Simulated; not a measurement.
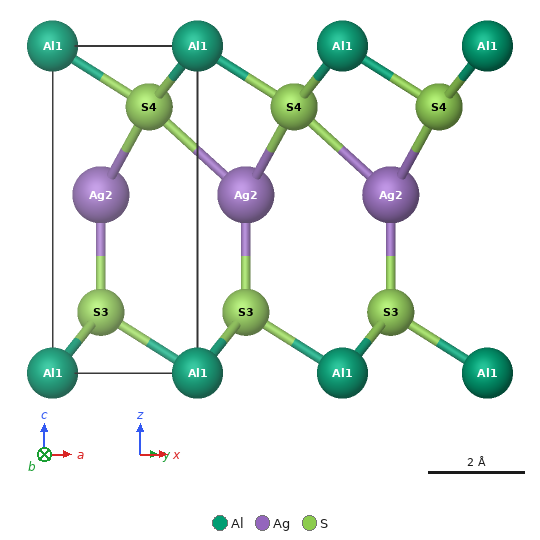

Crystalline AlAgS2 (P3m1): the ratio of the cell's length along z to its lengths across, counted as 1 for the reference, is changed at fixed volume (a c/a path), with the atoms kept at their fractional coordinates. x, y and z are the Cartesian axes of the input. The picture shows the reference cell. A ball-and-stick model of the cell of the calculation, repeated 3 × 2 × 1 with one cell outlined, seen along the b axis.

Computed with DFT LDA, scalar-relativistic, plane waves, PAW. (plane-wave cutoff 420 eV; k-point mesh 12 × 12 × 6; occupations gaussian; smearing width 0.05 eV; no spin polarisation). Energies (free energies at the smearing named) are counted from the cell as listed in its source, which wasn't relaxed.

```
CELL_PARAMETERS angstrom
3.50000 0.00000 0.00000
-1.75000 3.03109 0.00000
0.00000 0.00000 6.84000
ATOMIC_POSITIONS crystal
Al 0.00000 0.00000 0.00000
Ag 0.33333 0.66667 0.54500
S 0.33333 0.66667 0.18600
S 0.66667 0.33333 0.81400
```

### Give the energy at each point (the relative ratio: 0.85, 0.92, 1.00, 1.10, 1.20).

```csv
axial ratio over its reference value,E − E(ref) (meV/atom)
0.85,98.7
0.92,20.0
1.00,0.0
1.10,54.8
1.20,175.2
```

Of the computed points the lowest is at the relative ratio 1.00, 0.0 meV/atom. At the ends of the scan the energy is 98.7 meV/atom (0.85) and 175.2 meV/atom (1.20). The unrelaxed reference is under a pressure of −2.9 GPa. The distortion keeps the space group P3m1. At the relative ratio 1.20 the cell of the drawing goes a 3.500 → 3.294 Å, b 3.500 → 3.294 Å, c 6.840 → 7.724 Å. The band gap on the mesh, 1.60 eV in the reference, closes at 1.20.

The computed profile:

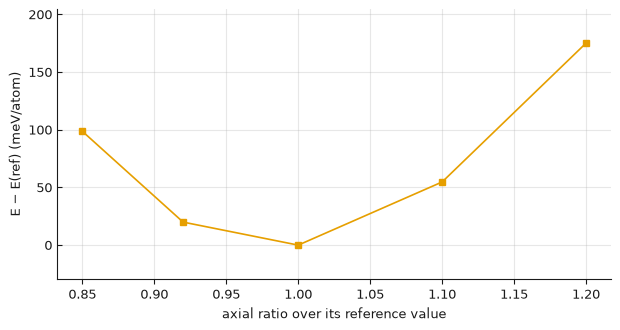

Time and hardware: 5 of the runs behind this (LDA single point; inputs of 4 atoms) took 21 to 24 s of wall time each (median 22 s), on one thread (processor not recorded). The program was a development build.
